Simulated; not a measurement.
# Geometry relaxation, with input and output: AlN (part 3 of 3)

The same run, continued: AlN (slab, 32 atoms in the cell); DFT PBE+D3(BJ), scalar-relativistic, plane waves, PAW, no spin polarisation; cutoff 420 eV, 6×6×1 k-mesh, Gaussian smearing of 0.05 eV. The structure derives from an entry of the Crystallography Open Database. The input holds or restrains some coordinates. It belongs to a series of runs on one base structure; here: clean slab, lower half held.

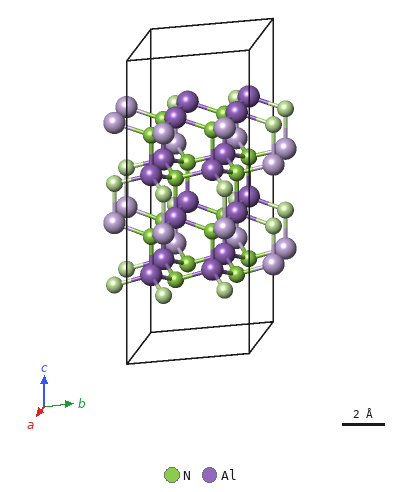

**Figure 1.** The geometry at step 3 of the log (ball-and-stick view of the cell of the calculation, with the vacuum cut short, seen slightly off an axis; neighbours outside the cell are drawn fainter).

**Output, continued**
```
--- Forces (eV/Å), atoms counted from 1 ---
  atom   1  N     -0.00000000     0.00000000     1.98831572
  atom   2  N     -0.00000000     0.00000000     1.98831572
  atom   3  N     -0.00000000     0.00000000     1.98831572
  atom   4  N     -0.00000000     0.00000000     1.98831572
  atom   5  Al     0.00000000    -0.00000000    -2.66811919
  atom   6  Al     0.00000000    -0.00000000    -2.66811919
  atom   7  Al     0.00000000    -0.00000000    -2.66811919
  atom   8  Al     0.00000000    -0.00000000    -2.66811919
  atom   9  N     -0.00000000    -0.00000000     1.95815828
  atom  10  N     -0.00000000    -0.00000000     1.95815828
  atom  11  N     -0.00000000    -0.00000000     1.95815828
  atom  12  N     -0.00000000     0.00000000     1.95815828
  atom  13  Al     0.00000000     0.00000000    -1.30510033
  atom  14  Al     0.00000000     0.00000000    -1.30510033
  atom  15  Al     0.00000000     0.00000000    -1.30510033
  atom  16  Al     0.00000000     0.00000000    -1.30510033
  atom  17  N      0.00000000     0.00000000    -0.00301788
  atom  18  N      0.00000000     0.00000000    -0.00301788
  atom  19  N      0.00000000     0.00000000    -0.00301788
  atom  20  N      0.00000000     0.00000000    -0.00301788
  atom  21  Al     0.00000000    -0.00000000     0.01178543
  atom  22  Al    -0.00000000    -0.00000000     0.01178543
  atom  23  Al     0.00000000    -0.00000000     0.01178543
  atom  24  Al     0.00000000    -0.00000000     0.01178543
  atom  25  N     -0.00000000    -0.00000000     0.00503964
  atom  26  N     -0.00000000    -0.00000000     0.00503964
  atom  27  N     -0.00000000    -0.00000000     0.00503964
  atom  28  N      0.00000000    -0.00000000     0.00503964
  atom  29  Al    -0.00000000     0.00000000     0.01290943
  atom  30  Al    -0.00000000     0.00000000     0.01290943
  atom  31  Al     0.00000000     0.00000000     0.01290943
  atom  32  Al     0.00000000     0.00000000     0.01290943
  max |Σ_I F_I| component: 1.16e-4 eV/Å
--- Band table (eV; the first three rows and the last of 7) ---
  k-point 0: bands = ["-17.7303", "-16.6745", "-16.0536", "-16.0536", "-16.0536", "-15.4306", "-15.4306", "-15.4306", "-15.4296", "-14.1422", "-14.1422", "-14.1422", "-13.0577", "-11.8648", "-11.8648", "-11.8648", "-8.5176", "-8.5176", "-8.5176", "-7.9465", "-7.8441", "-7.8441", "-7.8441", "-6.4973", "-6.4973", "-6.4973", "-5.9598", "-5.3764", "-5.3764", "-5.3764", "-4.8749", "-4.8749", "-4.8749", "-4.4530", "-4.4530", "-4.4530", "-4.1504", "-4.1504", "-4.1504", "-4.0316", "-4.0316", "-4.0316", "-3.8781", "-3.8781", "-3.8197", "-3.2480", "-3.2480", "-2.7026", "-2.7026", "-2.7026", "-2.6774", "-2.6774", "-2.6774", "-1.8411", "-1.8411", "-1.0425", "-0.5192", "-0.5192", "-0.5192", "-0.4389", "-0.0272", "-0.0272", "-0.0272", "0.2497", "0.2497", "0.8103", "0.8103", "0.8103", "2.3353", "2.3353", "2.3353", "2.7184", "3.4323", "3.4323", "3.4323", "3.5711", "3.9489", "3.9489", "3.9489", "4.2837", "4.8547", "5.3865", "5.3865", "5.3865", "5.6196", "5.8195", "5.8195", "5.8195", "6.6534", "7.1437", "7.1437", "7.1437", "7.4879", "7.5147", "7.5147", "7.5147"]
  k-point 1: bands = ["-17.6470", "-16.6021", "-16.2194", "-16.0662", "-16.0662", "-15.5180", "-15.4308", "-15.4308", "-15.3586", "-14.2494", "-14.1455", "-14.1455", "-12.9898", "-11.9590", "-11.8665", "-11.8665", "-8.3819", "-8.3819", "-8.2725", "-7.8541", "-7.7230", "-7.7230", "-7.6259", "-6.3964", "-6.3964", "-6.3454", "-5.9438", "-5.5710", "-5.4158", "-5.4158", "-5.1773", "-5.1773", "-4.8186", "-4.4700", "-4.4700", "-4.3747", "-4.3524", "-4.1917", "-4.1917", "-4.0627", "-4.0627", "-4.0039", "-3.9837", "-3.9591", "-3.8203", "-3.4541", "-3.3045", "-2.9794", "-2.9794", "-2.6520", "-2.6155", "-2.6013", "-2.6013", "-2.2484", "-1.9073", "-0.8269", "-0.7554", "-0.7554", "-0.4730", "-0.4142", "-0.0751", "-0.0371", "0.0269", "0.0269", "0.1922", "0.6475", "0.8542", "0.8542", "2.6080", "2.6516", "2.6516", "2.9735", "3.5860", "3.6513", "3.6513", "3.7870", "4.0790", "4.1319", "4.1319", "4.4921", "5.1646", "5.5732", "5.5732", "5.5744", "5.7225", "5.9599", "6.0670", "6.0670", "6.8639", "6.9332", "6.9894", "6.9894", "7.3231", "7.4117", "7.5201", "7.5201"]
  k-point 2: bands = ["-17.4064", "-16.6053", "-16.3962", "-16.0907", "-16.0907", "-15.7667", "-15.4319", "-15.4319", "-15.1562", "-14.5220", "-14.1523", "-14.1523", "-12.7971", "-12.2048", "-11.8700", "-11.8700", "-8.0233", "-8.0233", "-7.6061", "-7.5899", "-7.4414", "-7.4414", "-7.1493", "-6.3078", "-6.2596", "-6.2596", "-6.0464", "-5.7096", "-5.7096", "-5.4213", "-5.4213", "-5.4096", "-5.1478", "-4.9126", "-4.9126", "-4.6588", "-4.4148", "-4.4069", "-4.1667", "-4.1537", "-4.1537", "-3.9419", "-3.9419", "-3.8494", "-3.6521", "-3.5923", "-3.4689", "-3.4689", "-3.4569", "-2.9529", "-2.5092", "-2.4794", "-2.4794", "-2.3785", "-2.0810", "-1.2597", "-1.2597", "-0.9599", "-0.4640", "-0.3433", "-0.2406", "-0.0805", "0.0398", "0.1144", "0.1144", "0.3078", "0.9495", "0.9495", "3.2105", "3.3394", "3.3394", "3.5190", "3.9454", "3.9454", "3.9977", "4.1816", "4.5469", "4.6564", "4.6564", "4.9214", "5.5626", "5.6661", "5.8637", "5.8637", "5.9697", "6.2368", "6.3278", "6.3278", "6.6940", "6.6981", "6.7880", "6.7880", "6.8784", "7.0662", "7.1703", "7.1703"]
  k-point 6: bands = ["-16.8368", "-16.8368", "-16.8368", "-15.9353", "-15.9353", "-15.9353", "-15.7996", "-15.2735", "-14.6959", "-14.6959", "-14.6959", "-13.9539", "-12.3647", "-12.3647", "-12.3647", "-11.6927", "-7.4651", "-7.3934", "-7.0674", "-7.0674", "-7.0674", "-7.0210", "-6.8687", "-6.8687", "-6.8687", "-6.2901", "-6.1893", "-6.1893", "-6.1893", "-5.6473", "-4.9725", "-4.8905", "-4.8905", "-4.8905", "-4.8764", "-4.8764", "-4.8764", "-4.8138", "-4.4852", "-4.4852", "-4.4852", "-3.9707", "-3.9707", "-3.9707", "-3.8350", "-3.8259", "-3.2622", "-3.2622", "-3.2622", "-2.8905", "-2.8905", "-2.8905", "-2.6394", "-2.0287", "-1.8841", "-1.8841", "-1.8841", "-0.6159", "-0.6159", "-0.6159", "-0.0530", "-0.0530", "-0.0530", "0.1533", "0.1533", "0.1533", "0.2442", "1.7712", "2.6557", "4.1632", "4.1632", "4.1632", "4.2313", "4.7801", "4.7801", "4.7801", "5.1276", "5.1276", "5.1276", "5.4277", "5.4711", "5.4711", "5.4711", "5.4721", "6.2080", "6.3482", "6.3482", "6.3482", "6.5350", "6.5939", "6.5939", "6.5939", "6.8100", "6.8100", "6.8100", "7.0374"]
--- Relaxed structure (4 steps of the walk, 4 accepted, 0 SCFs on fresh bases) ---
  F+E_penalty+E_count = -14779.46127580 eV   max|allowed force component| = 1.291e-2 eV/Å
  atoms:
    - { symbol: N, position: [0.16666666666666669, 0.33333333333333337, 0.3392367705000001] }
    - { symbol: N, position: [0.16666666666666669, 0.8333333333333334, 0.3392367705000001] }
    - { symbol: N, position: [0.6666666666666667, 0.3333333333333334, 0.3392367705000001] }
    - { symbol: N, position: [0.6666666666666667, 0.8333333333333333, 0.3392367705000001] }
    - { symbol: Al, position: [0.3333333333333334, 0.16666666666666663, 0.36270673610000004] }
    - { symbol: Al, position: [0.3333333333333334, 0.6666666666666666, 0.36270673610000004] }
    - { symbol: Al, position: [0.8333333333333334, 0.16666666666666663, 0.36270673610000004] }
    - { symbol: Al, position: [0.8333333333333333, 0.6666666666666665, 0.36270673610000004] }
    - { symbol: N, position: [0.3333333333333334, 0.16666666666666663, 0.4385889349000001] }
    - { symbol: N, position: [0.3333333333333334, 0.6666666666666666, 0.4385889349000001] }
    - { symbol: N, position: [0.8333333333333334, 0.16666666666666663, 0.4385889349000001] }
    - { symbol: N, position: [0.8333333333333333, 0.6666666666666665, 0.4385889349000001] }
    - { symbol: Al, position: [0.16666666666666669, 0.33333333333333337, 0.46205890060000016] }
    - { symbol: Al, position: [0.16666666666666669, 0.8333333333333334, 0.46205890060000016] }
    - { symbol: Al, position: [0.6666666666666667, 0.3333333333333334, 0.46205890060000016] }
    - { symbol: Al, position: [0.6666666666666667, 0.8333333333333333, 0.46205890060000016] }
    - { symbol: N, position: [0.16666666666666669, 0.33333333333333337, 0.5400322840359502] }
    - { symbol: N, position: [0.16666666666666669, 0.8333333333333334, 0.5400322840359502] }
    - { symbol: N, position: [0.6666666666666667, 0.3333333333333334, 0.5400322840359502] }
    - { symbol: N, position: [0.6666666666666667, 0.8333333333333333, 0.5400322840359502] }
    - { symbol: Al, position: [0.3333333333333334, 0.16666666666666663, 0.5594298846197322] }
    - { symbol: Al, position: [0.3333333333333334, 0.6666666666666666, 0.5594298846197322] }
    - { symbol: Al, position: [0.8333333333333334, 0.16666666666666663, 0.5594298846197322] }
    - { symbol: Al, position: [0.8333333333333333, 0.6666666666666665, 0.5594298846197322] }
    - { symbol: N, position: [0.3333333333333334, 0.16666666666666663, 0.6385102440178277] }
    - { symbol: N, position: [0.3333333333333334, 0.6666666666666666, 0.6385102440178277] }
    - { symbol: N, position: [0.8333333333333334, 0.16666666666666663, 0.6385102440178277] }
    - { symbol: N, position: [0.8333333333333333, 0.6666666666666665, 0.6385102440178277] }
    - { symbol: Al, position: [0.16666666666666669, 0.33333333333333337, 0.659147156993708] }
    - { symbol: Al, position: [0.16666666666666669, 0.8333333333333334, 0.659147156993708] }
    - { symbol: Al, position: [0.6666666666666667, 0.3333333333333334, 0.659147156993708] }
    - { symbol: Al, position: [0.6666666666666667, 0.8333333333333333, 0.659147156993708] }
```

**Trajectory as extended XYZ (Å, eV, eV/Å), 3 of the 4 frames kept, from step=1 to step=4**
```
32
Lattice="6.2188 0.0000 0.0000 -3.1094 5.3857 0.0000 0.0000 0.0000 25.0562" Properties=species:S:1:pos:R:3:forces:R:3 step=1 energy=-14779.16299
N     0.0000    1.7952    8.5000    0.0000   0.0000   1.8359
N    -1.5547    4.4881    8.5000    0.0000   0.0000   1.8359
N     3.1094    1.7952    8.5000    0.0000   0.0000   1.8359
N     1.5547    4.4881    8.5000    0.0000   0.0000   1.8359
Al    1.5547    0.8976    9.0881    0.0000   0.0000  -2.3146
Al    0.0000    3.5904    9.0881    0.0000   0.0000  -2.3146
Al    4.6641    0.8976    9.0881    0.0000   0.0000  -2.3146
Al    3.1094    3.5904    9.0881    0.0000   0.0000  -2.3146
N     1.5547    0.8976   10.9894    0.0000   0.0000   1.3058
N     0.0000    3.5904   10.9894    0.0000   0.0000   1.3058
N     4.6641    0.8976   10.9894    0.0000   0.0000   1.3058
N     3.1094    3.5904   10.9894    0.0000   0.0000   1.3058
Al    0.0000    1.7952   11.5775    0.0000   0.0000  -1.2037
Al   -1.5547    4.4881   11.5775    0.0000   0.0000  -1.2037
Al    3.1094    1.7952   11.5775    0.0000   0.0000  -1.2037
Al    1.5547    4.4881   11.5775    0.0000   0.0000  -1.2037
N     0.0000    1.7952   13.4788    0.0000   0.0000   1.1237
N    -1.5547    4.4881   13.4788    0.0000   0.0000   1.1237
N     3.1094    1.7952   13.4788    0.0000   0.0000   1.1237
N     1.5547    4.4881   13.4788    0.0000   0.0000   1.1237
Al    1.5547    0.8976   14.0669    0.0000   0.0000  -1.3438
Al    0.0000    3.5904   14.0669    0.0000   0.0000  -1.3438
Al    4.6641    0.8976   14.0669    0.0000   0.0000  -1.3438
Al    3.1094    3.5904   14.0669    0.0000   0.0000  -1.3438
N     1.5547    0.8976   15.9682    0.0000   0.0000   0.8061
N     0.0000    3.5904   15.9682    0.0000   0.0000   0.8061
N     4.6641    0.8976   15.9682    0.0000   0.0000   0.8061
N     3.1094    3.5904   15.9682    0.0000   0.0000   0.8061
Al    0.0000    1.7952   16.5562    0.0000   0.0000  -0.2098
Al   -1.5547    4.4881   16.5562    0.0000   0.0000  -0.2098
Al    3.1094    1.7952   16.5562    0.0000   0.0000  -0.2098
Al    1.5547    4.4881   16.5562    0.0000   0.0000  -0.2098
32
Lattice="6.2188 0.0000 0.0000 -3.1094 5.3857 0.0000 0.0000 0.0000 25.0562" Properties=species:S:1:pos:R:3:forces:R:3 step=3 energy=-14779.45867
N     0.0000    1.7952    8.5000    0.0000   0.0000   1.9731
N    -1.5547    4.4881    8.5000    0.0000   0.0000   1.9731
N     3.1094    1.7952    8.5000    0.0000   0.0000   1.9731
N     1.5547    4.4881    8.5000    0.0000   0.0000   1.9731
Al    1.5547    0.8976    9.0881    0.0000   0.0000  -2.6342
Al    0.0000    3.5904    9.0881    0.0000   0.0000  -2.6342
Al    4.6641    0.8976    9.0881    0.0000   0.0000  -2.6342
Al    3.1094    3.5904    9.0881    0.0000   0.0000  -2.6342
N     1.5547    0.8976   10.9894    0.0000   0.0000   1.9031
N     0.0000    3.5904   10.9894    0.0000   0.0000   1.9031
N     4.6641    0.8976   10.9894    0.0000   0.0000   1.9031
N     3.1094    3.5904   10.9894    0.0000   0.0000   1.9031
Al    0.0000    1.7952   11.5775    0.0000   0.0000  -1.1975
Al   -1.5547    4.4881   11.5775    0.0000   0.0000  -1.1975
Al    3.1094    1.7952   11.5775    0.0000   0.0000  -1.1975
Al    1.5547    4.4881   11.5775    0.0000   0.0000  -1.1975
N     0.0000    1.7952   13.5354    0.0000   0.0000   0.0684
N    -1.5547    4.4881   13.5354    0.0000   0.0000   0.0684
N     3.1094    1.7952   13.5354    0.0000   0.0000   0.0684
N     1.5547    4.4881   13.5354    0.0000   0.0000   0.0684
Al    1.5547    0.8976   14.0360    0.0000   0.0000  -0.1035
Al    0.0000    3.5904   14.0360    0.0000   0.0000  -0.1035
Al    4.6641    0.8976   14.0360    0.0000   0.0000  -0.1035
Al    3.1094    3.5904   14.0360    0.0000   0.0000  -0.1035
N     1.5547    0.8976   16.0171    0.0000   0.0000   0.0068
N     0.0000    3.5904   16.0171    0.0000   0.0000   0.0068
N     4.6641    0.8976   16.0171    0.0000   0.0000   0.0068
N     3.1094    3.5904   16.0171    0.0000   0.0000   0.0068
Al    0.0000    1.7952   16.5409    0.0000   0.0000  -0.0150
Al   -1.5547    4.4881   16.5409    0.0000   0.0000  -0.0150
Al    3.1094    1.7952   16.5409    0.0000   0.0000  -0.0150
Al    1.5547    4.4881   16.5409    0.0000   0.0000  -0.0150
32
Lattice="6.2188 0.0000 0.0000 -3.1094 5.3857 0.0000 0.0000 0.0000 25.0562" Properties=species:S:1:pos:R:3:forces:R:3 step=4 energy=-14779.46128
N     0.0000    1.7952    8.5000    0.0000   0.0000   1.9883
N    -1.5547    4.4881    8.5000    0.0000   0.0000   1.9883
N     3.1094    1.7952    8.5000    0.0000   0.0000   1.9883
N     1.5547    4.4881    8.5000    0.0000   0.0000   1.9883
Al    1.5547    0.8976    9.0881    0.0000   0.0000  -2.6681
Al    0.0000    3.5904    9.0881    0.0000   0.0000  -2.6681
Al    4.6641    0.8976    9.0881    0.0000   0.0000  -2.6681
Al    3.1094    3.5904    9.0881    0.0000   0.0000  -2.6681
N     1.5547    0.8976   10.9894    0.0000   0.0000   1.9582
N     0.0000    3.5904   10.9894    0.0000   0.0000   1.9582
N     4.6641    0.8976   10.9894    0.0000   0.0000   1.9582
N     3.1094    3.5904   10.9894    0.0000   0.0000   1.9582
Al    0.0000    1.7952   11.5775    0.0000   0.0000  -1.3051
Al   -1.5547    4.4881   11.5775    0.0000   0.0000  -1.3051
Al    3.1094    1.7952   11.5775    0.0000   0.0000  -1.3051
Al    1.5547    4.4881   11.5775    0.0000   0.0000  -1.3051
N     0.0000    1.7952   13.5312    0.0000   0.0000  -0.0030
N    -1.5547    4.4881   13.5312    0.0000   0.0000  -0.0030
N     3.1094    1.7952   13.5312    0.0000   0.0000  -0.0030
N     1.5547    4.4881   13.5312    0.0000   0.0000  -0.0030
Al    1.5547    0.8976   14.0172    0.0000   0.0000   0.0118
Al    0.0000    3.5904   14.0172    0.0000   0.0000   0.0118
Al    4.6641    0.8976   14.0172    0.0000   0.0000   0.0118
Al    3.1094    3.5904   14.0172    0.0000   0.0000   0.0118
N     1.5547    0.8976   15.9987    0.0000   0.0000   0.0050
N     0.0000    3.5904   15.9987    0.0000   0.0000   0.0050
N     4.6641    0.8976   15.9987    0.0000   0.0000   0.0050
N     3.1094    3.5904   15.9987    0.0000   0.0000   0.0050
Al    0.0000    1.7952   16.5158    0.0000   0.0000   0.0129
Al   -1.5547    4.4881   16.5158    0.0000   0.0000   0.0129
Al    3.1094    1.7952   16.5158    0.0000   0.0000   0.0129
Al    1.5547    4.4881   16.5158    0.0000   0.0000   0.0129
```

**Results in brief**

- outcome: converged under the restraints of the input
- electrons treated: 128
- free energy: −14779.4613 eV
- work function, top face: 4.08 eV
- work function, bottom face: 7.68 eV
- Fermi energy: 0.115 eV
- gap on the k-point mesh: none (metallic)
- final volume: 839.20 Å³
- work function (upper face): 4.08 eV
- largest force (length of the vector) at the end, held atoms and coordinates included: 2.668 eV/Å
- hardware: 4 threads of Arm Neoverse V2, 24 GiB of memory available, shared host
- wall time: 100 s (CPU time 6.5 min)
- peak memory: 2 GiB

**Notes**

Warnings of the run: the exchange-correlation potential is rough where the density is thin.
